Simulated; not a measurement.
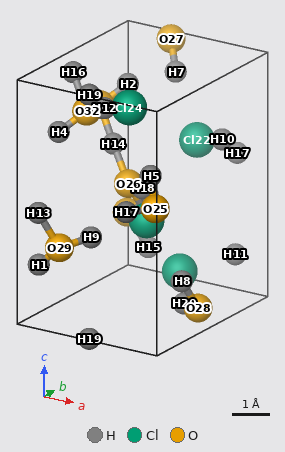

This is the input geometry for a relaxation of a crystal of H₅ClO₂ (set up in P2_1/c). A ball-and-stick model of the cell of the calculation (origin shifted), seen slightly off an axis.

Level of theory: DFT, PBE, plane-wave PAW, default files, scalar-relativistic.

Input file:
```yaml
crystal:
  lattice:
    - [3.991, 0.0, 0.0]
    - [0.0, 12.055, 0.0]
    - [-1.2298079262, 0.0, 6.5841306537]
  atoms:
    - { symbol: H, position: [0.38, 0.16, 0.925] }
    - { symbol: H, position: [0.62, 0.66, 0.575] }
    - { symbol: H, position: [0.62, 0.84, 0.075] }
    - { symbol: H, position: [0.38, 0.34, 0.425] }
    - { symbol: H, position: [0.22, 0.11, 0.41] }
    - { symbol: H, position: [0.78, 0.61, 0.09] }
    - { symbol: H, position: [0.78, 0.89, 0.59] }
    - { symbol: H, position: [0.22, 0.39, 0.91] }
    - { symbol: H, position: [0.73, 0.19, 0.075] }
    - { symbol: H, position: [0.27, 0.69, 0.425] }
    - { symbol: H, position: [0.27, 0.81, 0.925] }
    - { symbol: H, position: [0.73, 0.31, 0.575] }
    - { symbol: H, position: [0.43, 0.093, 0.16] }
    - { symbol: H, position: [0.57, 0.593, 0.34] }
    - { symbol: H, position: [0.57, 0.907, 0.84] }
    - { symbol: H, position: [0.43, 0.407, 0.66] }
    - { symbol: H, position: [0.14, 0.99, 0.28] }
    - { symbol: H, position: [0.86, 0.49, 0.22] }
    - { symbol: H, position: [0.86, 0.01, 0.72] }
    - { symbol: H, position: [0.14, 0.51, 0.78] }
    - { symbol: Cl, position: [0.0182, 0.3277, 0.1482] }
    - { symbol: Cl, position: [0.9818, 0.8277, 0.3518] }
    - { symbol: Cl, position: [0.9818, 0.6723, 0.8518] }
    - { symbol: Cl, position: [0.0182, 0.1723, 0.6482] }
    - { symbol: O, position: [0.2949, 0.0572, 0.2974] }
    - { symbol: O, position: [0.7051, 0.5572, 0.2026] }
    - { symbol: O, position: [0.7051, 0.9428, 0.7026] }
    - { symbol: O, position: [0.2949, 0.4428, 0.7974] }
    - { symbol: O, position: [0.5533, 0.1279, 0.0244] }
    - { symbol: O, position: [0.4467, 0.6279, 0.4756] }
    - { symbol: O, position: [0.4467, 0.8721, 0.9756] }
    - { symbol: O, position: [0.5533, 0.3721, 0.5244] }
kpoints:
  mp_grid: { grid: [6, 2, 4] }
scf:
  occupations: { method: fermi_dirac, width: 0.02 }
hamiltonian:
  xc: pbe
  pseudopotentials: { kind: paw }
output:
  forces: true
  stress: true
  populations: true
  efg:
    quadrupole_moments_barn: { H: 0.00285783, Cl: -0.08112, O: -0.02558 }
    contact_densities: true
relax:
  f_tol: 0.02
  max_steps: 60
```

Command:
```bash
dft run input.yaml --threads 1 --pin off --max-ram 3072MiB --backend cpu --events-out ev --progress --plain --runs-dir out
```

Where does the relaxation end?

The largest moves, 0.34 Å, are those of H17, H18, H19 and H20. H18 goes roughly along [−3 0 −1]. Largest moves by element: H 0.34 Å, O 0.08 Å, Cl 0.05 Å. The cell doesn't change. Some distances before and after: H5–O25 1.071 → 0.991 Å, H13–O25 1.227 → 1.289 Å, H1–O29 0.950 → 1.009 Å, H13–O29 1.187 → 1.135 Å. The space group stays P2_1/c (No. 14). Over 9 accepted moves (11 points after the start) the energy falls by 34.7 meV per atom. The largest force component goes from 2.1 to 0.02 eV/Å. The line search rejected the trial step at point 5 of the run, counted from 0. 1 step only repeated the SCF at the same geometry.

The end point in the same view:

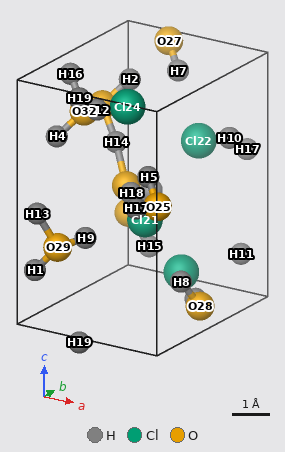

The run behind this (32 atoms in its input) took 5.8 min of wall time on one thread of Arm Neoverse V1. The host was shared with other jobs. The program was a development build.
